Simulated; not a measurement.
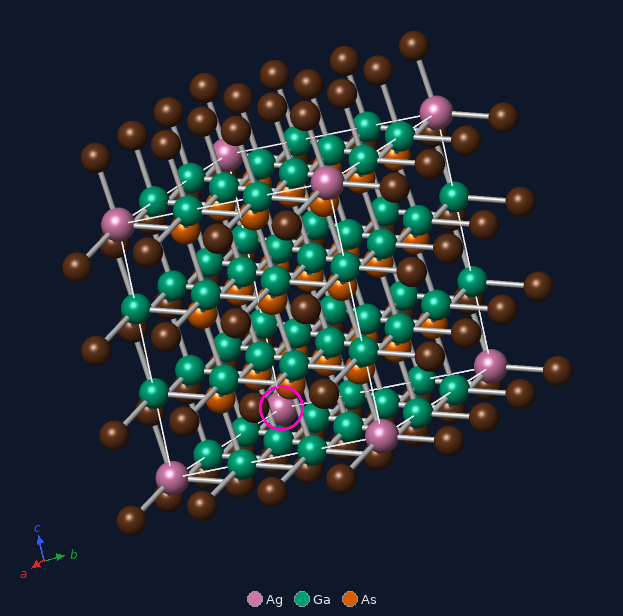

We look at a ball-and-stick model of the crystal slightly off an axis. Thin lines show the simulation cell, with boundary atoms drawn in all their periodic places. Neighbours across the faces are drawn wherever a bond reaches them, in fainter colours.

The bonds drawn are Ag–As up to 3.11 Å, As–Ga up to 3.06 Å (cut-off distances).

The composition is Ga26AgAs27.

Q: To which atoms is each Ga bonded?

A: Four As in a tetrahedral arrangement.

Q: What sits at the ringed site, and what is around it?

A: It is the only silver atom in the cell, bonded to four As in a tetrahedral arrangement.

Q: What kind of network do the bonds form?

A: The bonds build a three-dimensional framework.

Its origin is a structure listed in the Materials Project, repeated into a supercell with a point defect put in. The atoms were relaxed in a fixed cell with the program, DFT LDA, scalar-relativistic, plane waves, PAW.

Timing: the LDA relaxation behind this (54 atoms in its input) took 2.8 min (wall time) on 8 threads of AMD EPYC 9R45 (Zen 5), with a peak memory of 17 GiB. The host was shared, and the program was a development build.
